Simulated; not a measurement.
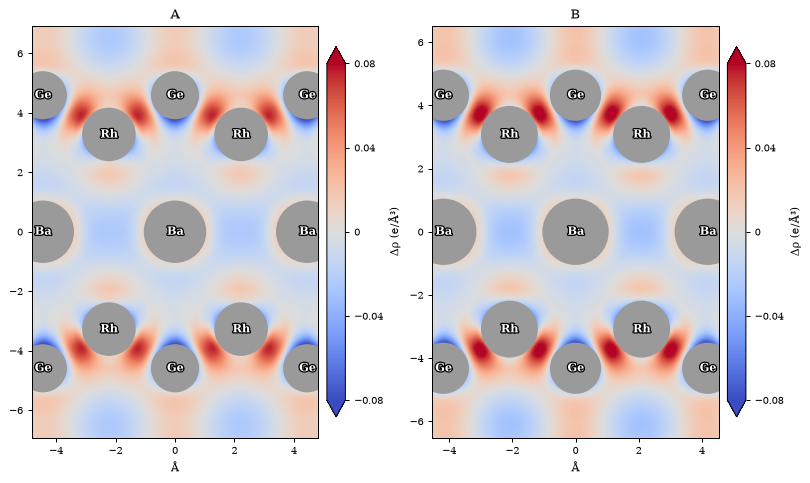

BaGe2Rh2: deformation density on the (100) plane of the conventional cell at two volumes, with the same fractional coordinates and one colour scale. Grey discs cover the cores.

Space group I4/mmm; not relaxed (largest force 0.4 eV/Å). The cell comes from a database of computed structures, not from a measurement.

Level of theory: DFT PBE, scalar-relativistic, plane waves, PAW.

**Which panel is the larger cell, by how much, and what changes?**

A is the larger cell: A has 120 % of the volume of B. From B to A, Ge–Rh goes from 2.43 to 2.58 Å, and Δρ at its midpoint from +0.09 to +0.07 e/Å³. The pressure is 2 GPa in B and −11 GPa in A. The rearranged charge is 0.20 e an atom in B and 0.21 e in A. The scaled cell isn't relaxed: forces reach 1.1 eV/Å.

Of two timed runs behind this (inputs of 5 atoms), the shorter took 82 s of wall time and the longer 84 s, on 2 threads of Arm Neoverse N1. The hosts were shared, and the program was a development build.
